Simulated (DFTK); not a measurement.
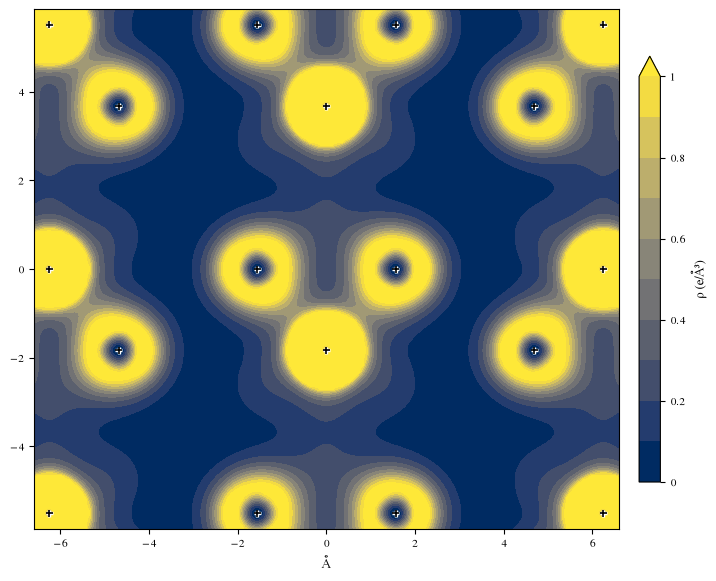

The valence charge density (pseudo) on a plane through atoms (crosses mark nuclei in the plane).

Computed with Kohn-Sham DFT of a periodic cell, PBEsol, dojo.nc.sr.PBEsol.v0_4_1.standard.upf (DFTK).

Candidates:
A. WS₂, a = 3.18 Å, b = 3.18 Å, c = 12.50 Å, α = 90.00°, β = 90.00°, γ = 120.00°. Space group P6₃/mmc; computed pressure about −3 GPa in this cell.
B. Cl, a = 6.29 Å, b = 4.50 Å, c = 8.21 Å, α = 90.00°, β = 90.00°, γ = 90.00°. Space group Cmce.
C. VO₂, a = 5.02 Å, b = 3.07 Å, c = 5.05 Å, α = 90.00°, β = 107.92°, γ = 90.00°. Space group C2/m; a cell that goes back to a database of computed crystals (as listed there, or changed since), not necessarily the ambient phase; not relaxed (largest force 0.9 eV/Å); computed pressure about −13 GPa in this cell; spin-polarised.

**Which candidate gave the map?**

Candidate A: WS₂ on the (110) plane of the conventional cell, which holds W and S. W–S (2.41 Å): ρ is about 0.63 e/Å³ halfway.

Time and hardware: 3 timed runs behind this (PBEsol single point; inputs of 3 to 6 atoms) needed 19 to 20 min of wall time each, on one thread of various AMD EPYC and Intel Xeon processors. Launch command: `julia --threads=1 run.jl`. The hosts were shared, so the times are rough.
